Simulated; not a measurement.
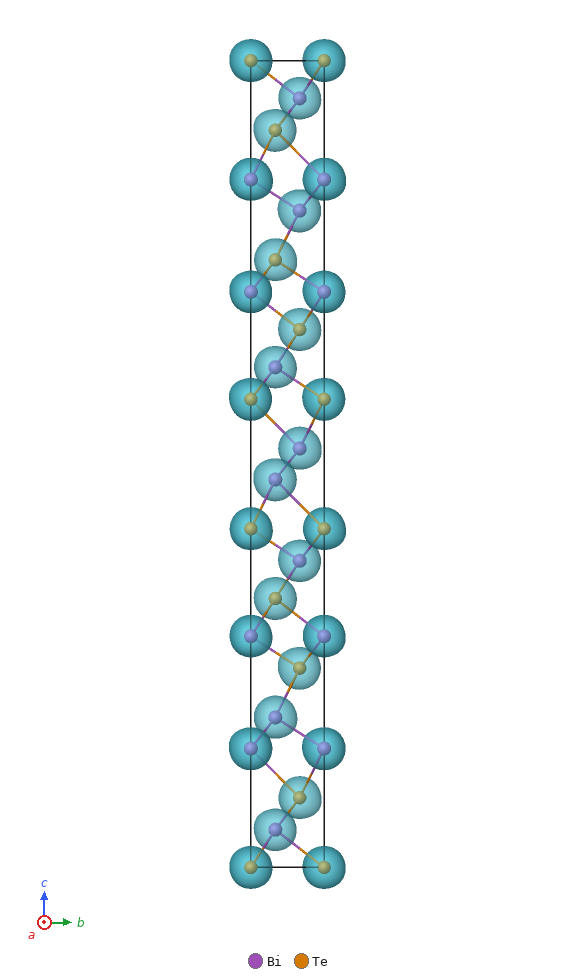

The picture shows: Bi$_{4}$Te$_{3}$. Isosurface of the valence pseudo-density at 0.4 e/Å³ (cyan), seen along the a axis. Sticks mark near contacts.

Space group R-3m.

All numbers below come from DFT PBE, scalar-relativistic, plane waves, PAW.

Core electrons are frozen (PAW), and the valence fields are smoothed inside the atomic spheres.

The calculation's input:

```
crystal:
  lattice:
    - [2.2255, 1.2848930241, 13.9626666667]
    - [-2.2255, 1.2848930241, 13.9626666667]
    - [0.0, -2.5697860482, 13.9626666667]
  atoms:
    - { symbol: Bi, position: [0.7171666667, 0.7171666667, 0.7171666667] }
    - { symbol: Bi, position: [0.2828333333, 0.2828333333, 0.2828333333] }
    - { symbol: Bi, position: [0.146, 0.146, 0.146] }
    - { symbol: Bi, position: [0.854, 0.854, 0.854] }
    - { symbol: Te, position: [0.0, 0.0, 0.0] }
    - { symbol: Te, position: [0.4260333333, 0.4260333333, 0.4260333333] }
    - { symbol: Te, position: [0.5739666667, 0.5739666667, 0.5739666667] }
basis:
  ecutwfc: 420
kpoints:
  mp_grid: { grid: [9, 9, 9] }
hamiltonian:
  xc: pbe
scf:
  occupations: { method: gaussian, width: 0.01 }
output:
  forces: true
  stress: true
  eigenvalues: true
  write_density: true
  write_potential: true
  elf: true
  volumetric_format: npy
relax:
  adjacent_minimum: "off"
  f_tol: 0.005
  max_steps: 80
  cell: { stress_tol: 0.05 }
```

Launched as:

```sh
dft run input.yaml --threads 4 --pin off --max-ram 10240MiB --backend cpu --events-out ev --progress --plain --runs-dir out
```

Below, planes, directions and counts refer to the conventional cell (a = 4.51 Å, b = 4.51 Å, c = 43.01 Å, α = 90.00°, β = 90.00°, γ = 120.00°).

The fields are those of the relaxed geometry.

**How is the density connected at this value?**

At this value the density breaks into separate islands; it holds about 75 % of the electrons treated as valence (semicore included). It bridges none of the near contacts. It is pinched off along the shortest Bi–Bi (3.09 Å), Bi–Te (3.11 Å) and Bi–Te (3.29 Å) contacts. On the grid the lowest density along these lines, outside the cores, is 0.29 e/Å³ (Bi–Bi, 3.09 Å), 0.27 e/Å³ (Bi–Te, 3.11 Å) and 0.19 e/Å³ (Bi–Te, 3.29 Å).

Timing: the PBE cell relaxation behind this (7 atoms in its input) took 2.4 min of wall time on 4 threads of Arm Neoverse V2, with a peak memory of 1.4 GiB. The host was shared with other jobs. The program was a development build.
